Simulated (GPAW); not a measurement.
# GaAs (P6_3mc) in GPAW: a series of runs, part 2 of 2

GPAW 26.7.0. The steps go on from the part before.

**4. Band structure, r4SCAN, spin-orbit coupling, no magnetisation**

run.py

```python
import numpy as np
from ase.dft.bandgap import bandgap
from ase.io import read, write
from ase.units import GPa
from gpaw import GPAW, PW
from gpaw.spinorbit import soc_eigenstates

atoms = read('GaAs.cif')

calc = GPAW(mode=PW(600),
            xc='MGGA_X_R4SCAN+MGGA_C_R2SCAN',
            kpts={'size': (6, 6, 3), 'gamma': True},
            occupations={'name': 'fermi-dirac', 'width': 0.05},
            nbands=18,
            convergence={'density': 1e-05, 'energy': 1e-05},
            maxiter=150,
            txt='gpaw.txt')
atoms.calc = calc
energy = atoms.get_potential_energy()
forces = atoms.get_forces()
stress = atoms.get_stress()
calc.write('gs.gpw')
write('result.traj', atoms)
print(f'Energy: {energy:.6f} eV')
print('Forces (eV/A):')
print(forces.round(4))
print('Stress (GPa):', (stress / GPa).round(3))
print('Fermi level:', round(calc.get_fermi_level(), 4), 'eV')
print(f'Gap: {bandgap(calc)[0]:.4f} eV, direct: {bandgap(calc, direct=True)[0]:.4f} eV')

path = atoms.cell.bandpath('GMKGALHA,LM,KH', npoints=100, eps=1e-4)
bs_calc = calc.fixed_density(kpts=path, symmetry='off', nbands=34,
                             convergence={'bands': 'CBM+6.0', 'eigenstates': 1e-6}, txt='bands.txt')
bs = bs_calc.band_structure()
bs.write('bs.json')
print(f'Gap on the path: {bandgap(bs_calc)[0]:.4f} eV')

soc = soc_eigenstates(bs_calc, theta=0, phi=0, ignore_xc_potential=True)
np.savetxt('soc_bands.dat', soc.eigenvalues(), fmt='%.4f')
mesh = soc_eigenstates('gs.gpw', theta=0, phi=0, ignore_xc_potential=True)
np.savetxt('soc_mesh.dat', mesh.eigenvalues(), fmt='%.4f')
print('Fermi level with spin-orbit coupling:', round(mesh.fermi_level, 4), 'eV')
```

GaAs.cif

```cif
data_GaAs
_cell_length_a 3.99359044
_cell_length_b 3.99359044
_cell_length_c 6.58610919
_cell_angle_alpha 90.00000000
_cell_angle_beta 90.00000000
_cell_angle_gamma 120.00000000
_space_group_name_H-M_alt 'P1'
_space_group_name_Hall 'P 1'
_space_group_IT_number 1
loop_
_space_group_symop_operation_xyz
'x,y,z'
loop_
_atom_site_label
_atom_site_type_symbol
_atom_site_symmetry_multiplicity
_atom_site_Wyckoff_symbol
_atom_site_fract_x
_atom_site_fract_y
_atom_site_fract_z
_atom_site_occupancy
As1 As 1 a 0.6666666667 0.3333333333 0.8740159000 1
As2 As 1 a 0.3333333333 0.6666666667 0.3740159000 1
Ga1 Ga 1 a 0.6666666667 0.3333333333 0.4999841000 1
Ga2 Ga 1 a 0.3333333333 0.6666666667 0.9999841000 1
```

Potentials or basis: GPAW PAW data sets (gpaw-data 1.2.1), pw.

On the command line:

```console
OMP_NUM_THREADS=1 python run.py
```

Run time: 3.7 min. Hardware: 1 thread of Arm Neoverse V2, shared host; peak memory 0.55 GiB.

It converged, with:

```yaml
Free_energy: -58.7109 eV
Pressure: 0.0 GPa
Band_gap_on_the_k_mesh: 0.72 eV, direct
Band_gap_along_the_path: 0.72 eV, direct
```

Stress tensor (GPa, compression positive):
```
 0.05  0.00  0.00
 0.00  0.05  0.00
 0.00  0.00 -0.06
```

Levels at the corners of the path, in eV from the valence-band top:
```tsv
point	band 13	band 14	band 15	band 16	band 17	band 18	band 19	band 20
Γ	-0.11	-0.11	0.00	0.00	0.72	0.72	0.89	0.89
M	-2.60	-2.60	-1.39	-1.39	1.44	1.44	2.50	2.50
K	-3.28	-3.25	-3.02	-3.02	2.32	2.32	4.85	5.08
Γ	-0.11	-0.11	0.00	0.00	0.72	0.72	0.89	0.89
A	-0.75	-0.75	-0.75	-0.75	1.63	1.63	1.63	1.63
L	-2.26	-2.26	-2.26	-2.26	1.41	1.41	1.41	1.41
H	-1.96	-1.96	-1.91	-1.91	2.21	2.21	2.25	2.25
A	-0.75	-0.75	-0.75	-0.75	1.63	1.63	1.63	1.63
L	-2.26	-2.26	-2.26	-2.26	1.41	1.41	1.41	1.41
M	-2.60	-2.60	-1.39	-1.39	1.44	1.44	2.50	2.50
K	-3.28	-3.25	-3.02	-3.02	2.32	2.32	4.85	5.08
H	-1.96	-1.96	-1.91	-1.91	2.21	2.21	2.25	2.25
```

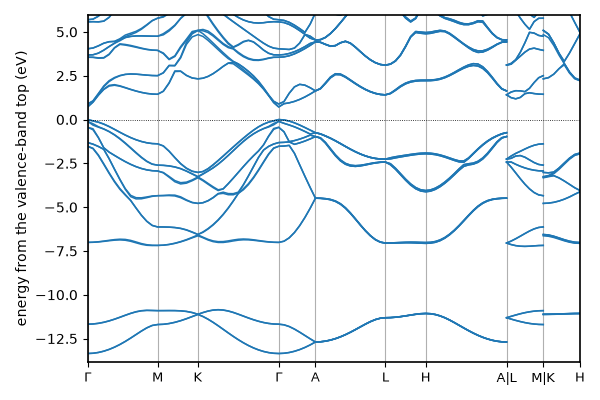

Bands along the path.

Caveat: the forces don't sum to zero, a sign of grid noise; spin-orbit coupling was added after a scalar SCF, so levels and gaps hold it while energy, forces, pressure and moments don't; this program's spin-orbit splittings come out too wide for heavy elements; the PAW data sets were made with another functional, which shifts forces and pressure a little.

**5. Equation of state, LDA**

run.py

```python
from ase import Atoms
from ase.eos import EquationOfState
from ase.io import Trajectory
from ase.units import GPa
from gpaw import GPAW, PW

atoms = Atoms(['As', 'As', 'Ga', 'Ga'],
              cell=[[3.9935904432, 0.0, 0.0],
                    [-1.9967952216, 3.4585507761, 0.0],
                    [0.0, 0.0, 6.58610919]],
              scaled_positions=[[0.6666666667, 0.3333333333, 0.8740159],
                                [0.3333333333, 0.6666666667, 0.3740159],
                                [0.6666666667, 0.3333333333, 0.4999841],
                                [0.3333333333, 0.6666666667, 0.9999841]],
              pbc=True)

traj = Trajectory('eos.traj', 'w')
volumes, energies = [], []
for x in [0.94, 0.96, 0.98, 1.0, 1.02, 1.04, 1.06]:
    a = atoms.copy()
    a.set_cell(atoms.cell * x**(1 / 3), scale_atoms=True)
    calc = GPAW(mode=PW(800),
                xc='LDA',
                kpts={'size': (6, 6, 3), 'gamma': True},
                occupations={'name': 'fermi-dirac', 'width': 0.05},
                setups='hgh',
                nbands=-10,
                convergence={'density': 1e-05, 'energy': 1e-05},
                maxiter=150,
                txt=f'eos-{x:.2f}.txt')
    a.calc = calc
    energies.append(a.get_potential_energy(force_consistent=True))
    volumes.append(a.get_volume())
    p = -a.get_stress()[:3].mean() / GPa
    calc.write(f'eos-{x:.2f}.gpw')
    traj.write(a)
    print(f'{x:.2f} {volumes[-1]:10.4f} A^3 {energies[-1]:14.6f} eV {p:9.3f} GPa', flush=True)

v0, e0, B = EquationOfState(volumes, energies, eos='birchmurnaghan').fit()
print(f'V0 = {v0:.4f} A^3, E0 = {e0:.6f} eV, B0 = {B / GPa:.2f} GPa')
```

Potentials or basis: HGH pseudopotentials, pw.

On the command line:

```console
OMP_NUM_THREADS=1 python run.py
```

It took 2.2 min on 1 thread of Arm Neoverse V2, shared host; peak memory 0.28 GiB.

It converged, with:

* Equilibrium volume: 21.10 Å³/atom (rough: see the caveat)
* Bulk modulus at fixed shape and positions: 80 GPa (rough)

Energy against volume, from the lowest point:
```
volume (Å³/atom)  energy (meV/atom)
          21.377               0.00
          21.832               4.98
          22.287              13.83
          22.742              26.07
          23.197              41.33
          23.652              59.16
          24.106              79.13
```

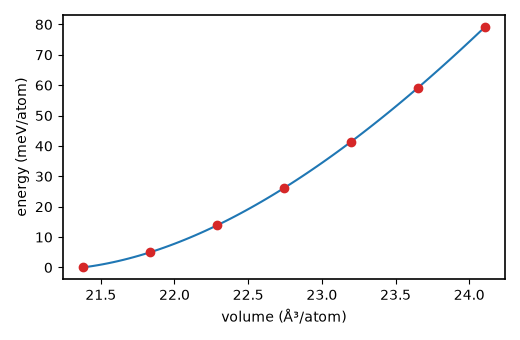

The points and the Birch-Murnaghan fit.

Caveat: the fit and the pressures disagree, or the minimum lies at the end of the range; the cell was scaled at fixed shape and fractional positions, which overstates the stiffness of a crystal with free parameters, most of all of layers and chains; HGH potentials are hard and often keep d shells in the core, so these values are rough.

**6. Overview**

```tsv
level	potentials or basis	spin	band points	spin axis theta (degrees)	spin axis phi (degrees)	gap on the mesh (eV)	pressure (GPa)	largest force (eV/Å)
r2SCAN	GPAW PAW data sets (gpaw-data 1.2.1), pw	SOC, no magnetisation	80	90	0	0.90	0.5	0.02
PBE	PAW data sets generated in the run's folder for this functional, pw	off	60	-	-	0.53	3.8	0.02
r4SCAN	GPAW PAW data sets (gpaw-data 1.2.1), pw	SOC, no magnetisation	100	0	0	0.72	0.0	-
```

Alike in all rows: task band structure; cell as given; k mesh 6 × 6 × 3; cutoff (eV) 600; smearing fermi-dirac 0.05 eV.

Caveats: spin-orbit coupling was added after a scalar SCF, so levels and gaps hold it while energy, forces, pressure and moments don't (some runs); this program's spin-orbit splittings come out too wide for heavy elements (some runs); the PAW data sets were made with another functional, which shifts forces and pressure a little (some runs); the forces don't sum to zero, a sign of grid noise (some runs).

Absolute energies hang on the potentials; compare differences alone.
